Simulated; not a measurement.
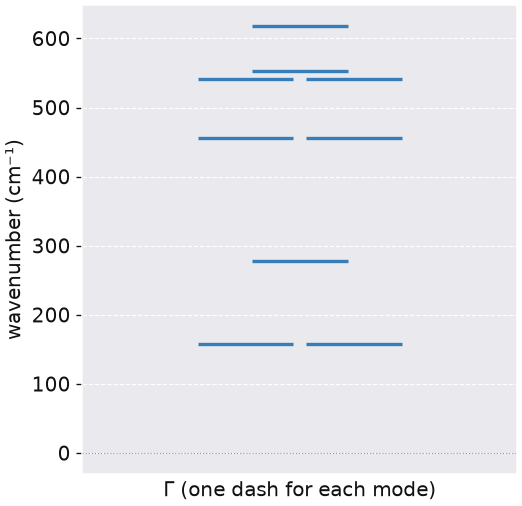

Calculation: harmonic phonon frequencies at the zone centre with atoms at rest in the given cell, without the long-range term of polar modes, the three translations left out, imaginary frequencies are negative; plane waves with PAW datasets, Γ-centred k mesh. Level: LDA, no spin polarisation.

```csv
setting,value
wave cutoff,420 eV
k mesh,18×18×8
occupations,Fermi–Dirac
smearing width,0.15 eV
pressure,11 GPa
phonon method,linear response
```

Structure:
```cif
data_structure
_symmetry_space_group_name_H-M 'P 1'
_symmetry_Int_Tables_number 1
_cell_length_a 2.8450
_cell_length_b 2.8450
_cell_length_c 5.7711
_cell_angle_alpha 90.000
_cell_angle_beta 90.000
_cell_angle_gamma 120.000
_cell_volume 40.45
loop_
_atom_site_label
_atom_site_type_symbol
_atom_site_fract_x
_atom_site_fract_y
_atom_site_fract_z
_atom_site_occupancy
Ta1 Ta 0.00000 0.00000 0.00000 1
Ta2 Ta 0.00000 0.00000 0.50000 1
N1 N 0.33333 0.66667 0.25000 1
N2 N 0.66667 0.33333 0.75000 1
```

Caption: Zone-centre optical phonon frequencies (the three acoustic modes are left out) for TaN, space group P6_3/mmc (No. 194).

No frequency is imaginary, so the structure is stable to these displacements (zone-boundary modes weren't tested here). The highest mode lies at 618.1 cm⁻¹. The optical modes lie at 158.4 (×2), 277.2, 456.1 (×2), 540.9 (×2), 552.6, 618.1 cm⁻¹.

Caveats: metal sensitive to the k mesh.

The LDA phonon run behind this took 8.7 min of wall time on one thread of Intel Xeon at 2.5 GHz (Skylake/Cascade Lake), with a peak memory of 2 GiB. Command: `dft run input.yaml --threads 1 --pin off --max-ram 3072MiB --backend cpu --events-out ev --progress --plain --runs-dir out`. The host was shared, and the program was a development build.
